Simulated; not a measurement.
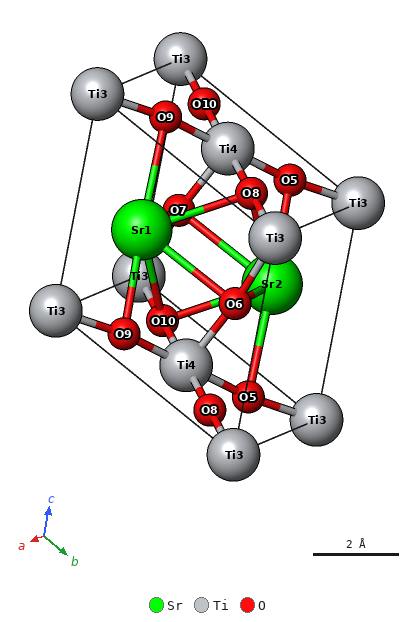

Figure 1. The input geometry (ball-and-stick view of the cell of the calculation, seen slightly off an axis; atoms are numbered from 1 in the order of the input). An atom can appear more than once, as a periodic image.

Band-structure calculation of SrTiO3

- system: SrTiO3 (I4/mcm, 10 atoms in the cell)
- method: DFT, r2SCAN, plane waves, PAW, no spin polarisation

The structure derives from a Materials Project entry. The geometry comes from this level: r2SCAN. Figures and captions count atoms from 1; the log counts them from 0 in places.

## Input file
```yaml
crystal:
  lattice:
    - [-2.7589058476, 2.7589058476, 3.91361141]
    - [2.7589058476, -2.7589058476, 3.91361141]
    - [2.7589058476, 2.7589058476, -3.91361141]
  atoms:
    - { symbol: Sr, position: [0.75, 0.25, 0.5] }
    - { symbol: Sr, position: [0.25, 0.75, 0.5] }
    - { symbol: Ti, position: [0.0, 0.0, 0.0] }
    - { symbol: Ti, position: [0.5, 0.5, 0.0] }
    - { symbol: O, position: [0.2330992722, 0.7330992722, 0.9661985445] }
    - { symbol: O, position: [0.7330992722, 0.7669007278, 0.5] }
    - { symbol: O, position: [0.2669007278, 0.2330992722, 0.5] }
    - { symbol: O, position: [0.75, 0.75, 0.0] }
    - { symbol: O, position: [0.7669007278, 0.2669007278, 0.0338014555] }
    - { symbol: O, position: [0.25, 0.25, 0.0] }
kpoints:
  mp_grid: { grid: [6, 6, 6] }
  band_path:
    path:
      - [0.0, 0.0, 0.0]
      - [0.0, 0.0, 0.5]
      - [0.25, 0.25, 0.25]
      - [0.0, 0.5, 0.0]
      - [0.5, 0.5, -0.5]
      - [0.3742391195, 0.6257608805, -0.3742391195]
      - [-0.3742391195, 0.3742391195, 0.3742391195]
      - [-0.2484782391, 0.2484782391, 0.5]
      - [0.5, 0.5, -0.2484782391]
      - [-0.005208, 0.005208, 0.0]
    npoints: 1
hamiltonian:
  xc: r2scan
scf:
  occupations: { method: fixed }
  n_extra_bands: 6
output:
  forces: true
  stress: true
  eigenvalues: true
  write_density: true
  write_potential: true
  elf: true
  volumetric_format: npy
```

Machine: 4 threads of Arm Neoverse V2, 24 GiB of memory available, shared host.

Command:
```bash
dft run input.yaml --threads 4 --pin off --max-ram 6451MiB --backend cpu --events-out ev --progress --plain --runs-dir out
```

## The program's output
```
scf.n_extra_bands = 6 over 40 filled bands (N_el = 80.0): the run solves 46 bands
Engine: dft, aarch64-unknown-linux-gnu
Pseudopotentials: kind: paw
Pseudopotential: Sr, paw, valence charge 10, recommended cutoff 500 eV (meta_gga), Sr.paw
Pseudopotential: Ti, paw, valence charge 12, recommended cutoff 500 eV (meta_gga), Ti.paw
Pseudopotential: O, paw, valence charge 6, recommended cutoff 500 eV (meta_gga), O.paw
Functional definition: r2SCAN
  parameter k0 = 0.174
  parameter k1 = 0.065
  parameter a1 = 4.9479
  exchange = r2scan_x(k0 = k0, k1 = k1, a1 = a1)
  correlation = r2scan_c
Crystal: 10 atoms, lattice volume = 119.155 Å³
Basis set: ecut = 500 eV, 3007 PW (Γ), exchange–correlation on 180×180×180 points (64 copies of the dense FFT grid, shifted against one another)
Bands: 46, of which v1, the nominal top of the filled ones, is band 40 counted from 1 (39 counted from 0)
Symmetry: 16 space group operations
Space group: I4/mcm (ITA 140), of the structure as read, at distance tolerance 4.9e-5 Å
k-points: 30 of 216
Non-local potential: Sr, projectors of the file, l = 0: 3, l = 1: 2, l = 2: 2
Non-local potential: Ti, projectors of the file, l = 0: 3, l = 1: 2, l = 2: 3, l = 3: 1
Non-local potential: O, projectors of the file, l = 0: 2, l = 1: 2, l = 2: 1
PAW form: soft (Blöchl's): semilocal exchange-correlation on the pseudo side does not see the compensation charge
PAW frozen core: Sr, regenerated for the run's functional (the file was generated under x = pbe(κ = 0.804, μ = 0.2195149727645171), c = pbe(β = 0.06672455060314922))
PAW frozen core: Ti, regenerated for the run's functional (the file was generated under x = pbe(κ = 0.804, μ = 0.2195149727645171), c = pbe(β = 0.06672455060314922))
PAW frozen core: O, regenerated for the run's functional (the file was generated under x = pbe(κ = 0.804, μ = 0.2195149727645171), c = pbe(β = 0.06672455060314922))
PAW one-centre angular grid: Sr, 302 points (default); XC on 160 Gauss nodes
PAW one-centre angular grid: Ti, 590 points (default); XC on 160 Gauss nodes
PAW one-centre angular grid: O, 302 points (default); XC on 160 Gauss nodes
Initial density: superposition of atomic densities (neutral atoms: chi_scale 0, normalization atom), corrected by the library's trained network
Initial wavefunctions: pseudopotential atomic-orbital guess
Functional: x = r2scan, c = r2scan; τ floored in thin density (d = 2e-4 eV/Å³)
SCF iter   1: F=—  HF=-15549.243663 eV  |F-HF|=—  |Δ(HF+E_count)|=         —  Δρ=2.02e-2  dr2=5.92e-1  dr2_τ=5.03e-1  ethr=1.77e-3  ⟨swp⟩=4.9  Hψ=5586  notcnv=0  defer=77
preconditioner: auto → Resta (q_TF=auto, 2.553 Å⁻¹)  ε∞=5.7  [insulator: Δε(μ)=2.792 eV  Ē_g=12.195 eV  n_scr=26 (ndim 8)  ℏωp=26.3 eV  f_vac=0.000  ε∞_Penn≈5.7]
SCF iter   2: F=—  HF=-15549.453079 eV  |F-HF|=—  |Δ(HF+E_count)|=   2.09e-1  Δρ=8.67e-3  dr2=3.76e-2  dr2_τ=2.63e-2  ethr=7.40e-4  ⟨swp⟩=3.0  Hψ=2984  notcnv=0  defer=91
SCF iter   3: F=—  HF=-15549.450490 eV  |F-HF|=—  |Δ(HF+E_count)|=   2.59e-3  Δρ=3.48e-3  dr2=7.62e-3  dr2_τ=7.61e-4  ethr=4.70e-5  ⟨swp⟩=2.4  Hψ=2348  notcnv=0  defer=101
SCF iter   4: F=—  HF=-15549.450295 eV  |F-HF|=—  |Δ(HF+E_count)|=   1.95e-4  Δρ=1.13e-3  dr2=8.45e-4  dr2_τ=1.67e-4  ethr=9.52e-6  ⟨swp⟩=2.1  Hψ=1967  notcnv=0  defer=106
SCF iter   5: F=—  HF=-15549.450220 eV  |F-HF|=—  |Δ(HF+E_count)|=   7.58e-5  Δρ=2.09e-4  dr2=3.54e-5  dr2_τ=3.60e-6  ethr=1.06e-6  ⟨swp⟩=2.0  Hψ=1930  notcnv=0  defer=113
SCF iter   6: F=—  HF=-15549.450391 eV  |F-HF|=—  |Δ(HF+E_count)|=   1.72e-4  Δρ=4.81e-5  dr2=2.81e-6  dr2_τ=2.60e-7  ethr=4.42e-8  ⟨swp⟩=2.0  Hψ=2129  notcnv=0  defer=51
SCF iter   7: F=—  HF=-15549.450391 eV  |F-HF|=—  |Δ(HF+E_count)|=   5.51e-9  Δρ=1.17e-5  dr2=1.74e-7  dr2_τ=1.55e-8  ethr=3.51e-9  ⟨swp⟩=2.7  Hψ=2576  notcnv=0  defer=51
SCF iter   8: F=-15549.450391 eV  HF=-15549.450391 eV  |F-HF|=7.53e-9  |Δ(HF+E_count)|=   1.03e-9  Δρ=3.37e-6  dr2=1.06e-8  dr2_τ=1.37e-9  ethr=1.25e-10  ⟨swp⟩=16.8  Hψ=11639  notcnv=0
SCF 1 converged in 8 iterations: F = -15549.450391 eV  dr2 = 1.06e-8
  greatest PAW one-centre occupation: 1.000 electrons in one spin orbital (limit 2), on the Ti atom at site 3 (counted from 0), in its partial waves of l = 1
NSCF: frozen V_eff on 10 k-points
SCF converged after 8 iterations
Free energy (F): -15549.450391 eV
Harris-Foulkes:  -15549.450391 eV  (|F-HF|=7.53e-9)
Internal energy: -15549.450391 eV  (E = F + TS)
E sigma→0 (E₀):  -15549.450391 eV
Fermi energy:    9.596221 eV
--- Per-component energies (eV) ---
  E_band       = -483.532810
  E_kinetic    = 2103.557091
  E_local      = -4756.178654  (includes V_loc(G=0)·N_el)
  E_nonlocal   = 688.902702
  E_hartree    = 1662.923234
  E_xc         = -963.272412
  E_vxc        = -1268.698078  (∫ρ·V_xc dr)
  E_paw        = -8498.637869  (= ΣΔE_a)
  E_vpaw       = -655.163360  (= ΣTr[D̂ρ^β])
  E_aug_tail   = 0.006840  (compensation charges beyond the density's cutoff)
  E_vtau       = 78.193708  (kinetic-family band-sum trace: ∫τ·v_τ [+ j·A + Jᵃ·Aᵃ] dr)
  E_ewald      = -5785.760690
  E_core_change = -0.990633  (= ΣΔE_core)
  E_smearing   = -0.000000  (= −TS)
  E_closure    = 0.000000  (closes the sum)
  Σ components = -15549.450391   (vs F -15549.450391, Δ=0.00e0)
--- Forces (eV/Å), atoms counted from 1 ---
  atom   1  Sr    -0.00000000     0.00000000     0.00000000
  atom   2  Sr     0.00000000     0.00000000    -0.00000000
  atom   3  Ti     0.00000000     0.00000000     0.00000000
  atom   4  Ti     0.00000000     0.00000000    -0.00000000
  atom   5  O      0.00068036     0.00068036    -0.00000000
  atom   6  O     -0.00068036     0.00068036     0.00000000
  atom   7  O      0.00068036    -0.00068036    -0.00000000
  atom   8  O     -0.00000000     0.00000000    -0.00000000
  atom   9  O     -0.00068036    -0.00068036     0.00000000
  atom  10  O      0.00000000    -0.00000000     0.00000000
  max |Σ_I F_I| component: 3.90e-18 eV/Å
--- Stress (GPa, compression-positive) ---
        0.007283       0.000000       0.000000
        0.000000       0.007283      -0.000000
        0.000000      -0.000000       0.005060
  P = ⅓ Tr σ = 0.0065 GPa (0.065 kbar)
--- Band table (eV; the first three rows and the last of 30) ---
  k-point 0: bands = ["-49.0651", "-49.0610", "-24.3139", "-24.3139", "-24.3139", "-24.2447", "-24.2430", "-24.2430", "-24.0400", "-23.9777", "-8.7730", "-7.8720", "-7.8217", "-7.4610", "-7.4610", "-7.4518", "-5.6916", "-5.6916", "-5.6123", "-5.4211", "-5.4074", "-5.4074", "4.9456", "5.3509", "5.3624", "5.8783", "5.8914", "5.8914", "6.7581", "6.7685", "6.7685", "8.4102", "8.4327", "8.4327", "9.2635", "9.2651", "9.2651", "9.5278", "9.5962", "9.5962", "11.9076", "11.9076", "11.9172", "14.1181", "14.2650", "14.4544"]
  k-point 1: bands = ["-49.0648", "-49.0613", "-24.3150", "-24.3148", "-24.2949", "-24.2758", "-24.2439", "-24.2422", "-24.0202", "-23.9823", "-8.7711", "-7.8534", "-7.8082", "-7.6460", "-7.5616", "-7.5573", "-5.6031", "-5.5359", "-5.4658", "-5.4090", "-5.3970", "-5.2738", "5.0418", "5.3542", "5.6678", "5.8111", "6.0281", "6.0397", "6.4084", "6.7442", "6.7583", "8.0978", "8.1254", "8.1970", "8.5181", "9.1146", "9.1155", "9.2687", "9.2839", "9.5870", "11.9402", "12.4429", "12.4563", "14.1193", "14.2401", "14.3697"]
  k-point 2: bands = ["-49.0640", "-49.0620", "-24.3323", "-24.3167", "-24.3166", "-24.2566", "-24.2424", "-24.2407", "-23.9916", "-23.9899", "-8.8523", "-7.9937", "-7.8247", "-7.7603", "-7.7423", "-7.5968", "-5.4186", "-5.3844", "-5.3749", "-5.2617", "-5.2042", "-5.0374", "5.0405", "5.2222", "5.3440", "5.6154", "6.4491", "6.4659", "6.7318", "6.7326", "7.0936", "7.5332", "7.5495", "7.5759", "7.7852", "8.5562", "8.5933", "8.9417", "8.9419", "9.5545", "12.0091", "13.3428", "13.3506", "13.8561", "13.9072", "14.3089"]
  k-point 29: bands = ["-49.0638", "-49.0623", "-24.3573", "-24.3176", "-24.3176", "-24.2400", "-24.2400", "-24.2388", "-23.9962", "-23.9777", "-8.9327", "-8.1487", "-7.8138", "-7.8138", "-7.7866", "-7.4786", "-5.3804", "-5.3804", "-5.3141", "-5.1369", "-5.1369", "-4.9007", "4.9918", "5.0484", "5.2165", "5.3367", "6.7574", "6.7574", "6.7887", "6.7887", "7.1743", "7.3047", "7.3047", "7.6796", "7.8565", "8.0637", "8.0637", "8.9050", "8.9050", "9.5239", "12.0627", "13.6888", "13.6888", "13.8418", "13.8418", "14.0450"]
```

## File rho_z.tsv
```
# z_ang	rho[e/angstrom^3]
# format = dft-planar-average/11
# lattice	-2.758905848	2.758905848	3.913611410
# lattice	2.758905848	-2.758905848	3.913611410
# lattice	2.758905848	2.758905848	-3.913611410
# sites	10
# site	38	-0.000000000	2.758905848	1.956805705
# site	38	2.758905848	-0.000000000	1.956805705
# site	22	0.000000000	0.000000000	0.000000000
# site	22	0.000000000	0.000000000	3.913611410
# site	8	4.045103738	1.286197890	0.000000000
# site	8	1.472707957	1.286197890	3.913611410
# site	8	1.286197890	1.472707957	0.000000000
# site	8	0.000000000	0.000000000	5.870417115
# site	8	-1.286197890	1.472707957	3.913611410
# site	8	0.000000000	0.000000000	1.956805705
0.000000	1.593575e0
0.122806	1.555360e0
0.245611	1.444766e0
0.368417	1.274506e0
0.491223	1.066082e0
0.614028	8.469112e-1
0.736834	6.440109e-1
0.859639	4.769076e-1
0.982445	3.538935e-1
1.105251	2.734451e-1
1.228056	2.286806e-1
1.350862	2.120007e-1
1.473668	2.183263e-1
1.596473	2.455537e-1
1.719279	2.926239e-1
1.842084	3.580212e-1
1.964890	4.393738e-1
2.087696	5.321894e-1
2.210501	6.284863e-1
2.333307	7.179825e-1
2.456113	7.912078e-1
2.578918	8.418846e-1
2.701724	8.674018e-1
2.824530	8.674018e-1
2.947335	8.418846e-1
3.070141	7.912078e-1
3.192946	7.179825e-1
3.315752	6.284863e-1
3.438558	5.321894e-1
3.561363	4.393738e-1
3.684169	3.580212e-1
3.806975	2.926239e-1
3.929780	2.455537e-1
4.052586	2.183263e-1
4.175391	2.120007e-1
4.298197	2.286806e-1
4.421003	2.734451e-1
4.543808	3.538935e-1
4.666614	4.769076e-1
4.789420	6.440109e-1
4.912225	8.469112e-1
5.035031	1.066082e0
5.157837	1.274506e0
5.280642	1.444766e0
5.403448	1.555360e0
```

## File v_z.tsv
```
# z_ang	v_es[eV]	v_tot[eV]
# format = dft-planar-average/11
# xc	r2scan
# density_cutoff_ev	2000
# datasets	Sr=:simpson_from_first_knot:soft:shift=0	Ti=:simpson_from_first_knot:soft:shift=0	O=:simpson_from_first_knot:soft:shift=0
# lattice	-2.758905848	2.758905848	3.913611410
# lattice	2.758905848	-2.758905848	3.913611410
# lattice	2.758905848	2.758905848	-3.913611410
# sites	10
# site	38	-0.000000000	2.758905848	1.956805705
# site	38	2.758905848	-0.000000000	1.956805705
# site	22	0.000000000	0.000000000	0.000000000
# site	22	0.000000000	0.000000000	3.913611410
# site	8	4.045103738	1.286197890	0.000000000
# site	8	1.472707957	1.286197890	3.913611410
# site	8	1.286197890	1.472707957	0.000000000
# site	8	0.000000000	0.000000000	5.870417115
# site	8	-1.286197890	1.472707957	3.913611410
# site	8	0.000000000	0.000000000	1.956805705
0.000000	-9.581534e-1	-1.605686e1
0.122806	-7.322327e-1	-1.575952e1
0.245611	-7.415110e-2	-1.488869e1
0.368417	9.620335e-1	-1.347307e1
0.491223	2.306705e0	-1.154488e1
0.614028	3.880421e0	-9.203439e0
0.736834	5.569890e0	-6.616107e0
0.859639	7.195882e0	-4.021479e0
0.982445	8.558116e0	-1.739523e0
1.105251	9.527255e0	-4.169596e-2
1.228056	1.010083e1	1.018570e0
1.350862	1.033266e1	1.497696e0
1.473668	1.023099e1	1.376314e0
1.596473	9.795946e0	6.578411e-1
1.719279	8.950588e0	-6.574324e-1
1.842084	7.519151e0	-2.671647e0
1.964890	5.520205e0	-5.319466e0
2.087696	3.190998e0	-8.298563e0
2.210501	7.860631e-1	-1.129056e1
2.333307	-1.487834e0	-1.405704e1
2.456113	-3.432689e0	-1.637305e1
2.578918	-4.853252e0	-1.801889e1
2.701724	-5.600699e0	-1.886055e1
2.824530	-5.600699e0	-1.886055e1
2.947335	-4.853252e0	-1.801889e1
3.070141	-3.432689e0	-1.637305e1
3.192946	-1.487834e0	-1.405704e1
3.315752	7.860631e-1	-1.129056e1
3.438558	3.190998e0	-8.298563e0
3.561363	5.520205e0	-5.319466e0
3.684169	7.519151e0	-2.671647e0
3.806975	8.950588e0	-6.574324e-1
3.929780	9.795946e0	6.578411e-1
4.052586	1.023099e1	1.376314e0
4.175391	1.033266e1	1.497696e0
4.298197	1.010083e1	1.018570e0
4.421003	9.527255e0	-4.169596e-2
4.543808	8.558116e0	-1.739523e0
4.666614	7.195882e0	-4.021479e0
4.789420	5.569890e0	-6.616107e0
4.912225	3.880421e0	-9.203439e0
5.035031	2.306705e0	-1.154488e1
5.157837	9.620335e-1	-1.347307e1
5.280642	-7.415110e-2	-1.488869e1
5.403448	-7.322327e-1	-1.575952e1
```

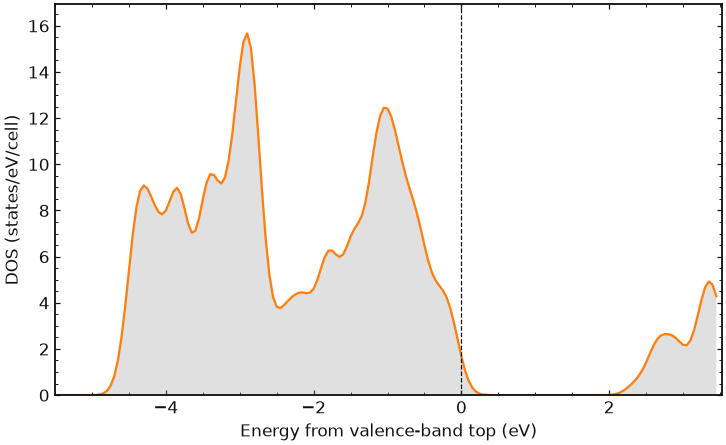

Figure 2. Density of states (the curve is built from the levels of the k mesh with Gaussians 0.3 eV wide, which also blur the band edges), with energies from the valence-band top. There is a gap of 2.31 eV on the k-point mesh. Small ripples come from the finite k-point mesh.

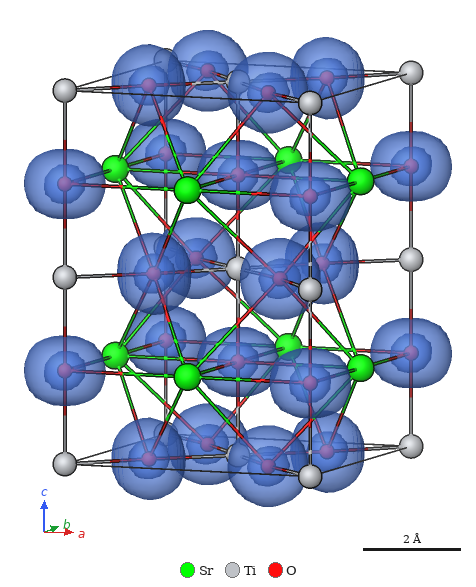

Figure 3. Isosurface of the electron localisation function at 0.75 (blue), seen slightly off an axis. Only the valence region is drawn (cores and ρ < 0.01 e/Å³ removed). Sticks mark near contacts. The outline is the cell set on symmetry axes. Along the contacts the grid gives the following. Ti–O (1.96 Å): the ELF is about 0.20 at the midpoint. The plotted fields are those of the smooth pseudo-waves, so they aren't physical inside the PAW spheres.

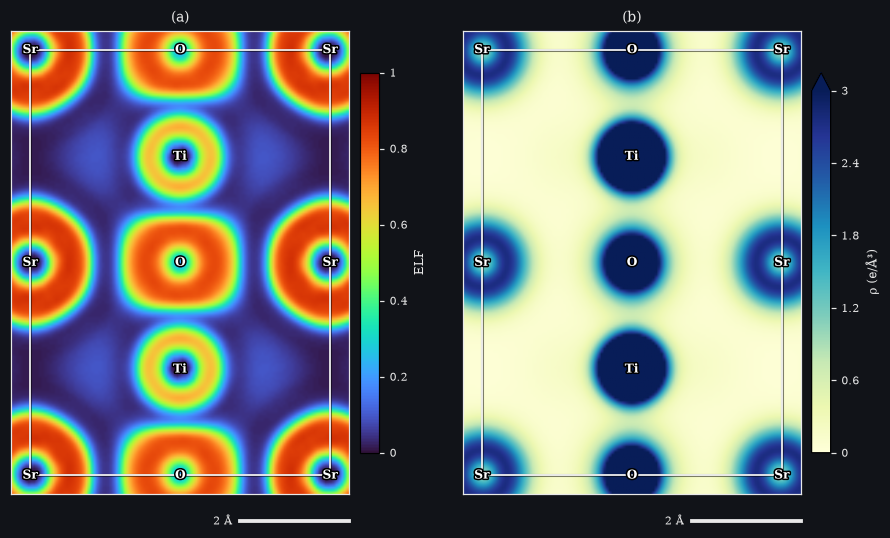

Figure 4. (a) ELF; (b) valence electron density on the (100) plane of the conventional cell. Ti–O (1.96 Å): ρ is about 0.7 e/Å³ halfway; the ELF is about 0.20 at the midpoint. Sr–O (2.76 Å): ρ at the midpoint is about 0.14 e/Å³; the ELF is about 0.05 at the midpoint, which marks a contact without a shared pair. Away from the nuclei the density in this plane falls to 0.04 e/Å³ at its lowest. The strong features right at Sr and Ti lie inside the PAW spheres (semicore, d or f shells) and say nothing about bonding.

## Results in brief

| quantity | value |
| --- | --- |
| outcome | converged |
| space group (tolerance 0.01 Å) | I4/mcm (140) |
| electrons treated | 80 |
| free energy | −15549.4504 eV |
| Fermi energy | 9.596 eV |
| gap on the k-point mesh | 2.31 eV |
| pressure | 0.01 GPa |
| largest force (length of the vector) | 0.001 eV/Å |
| wall time | 6.7 s (CPU time 26 s) |
| peak memory | 0.91 GiB |
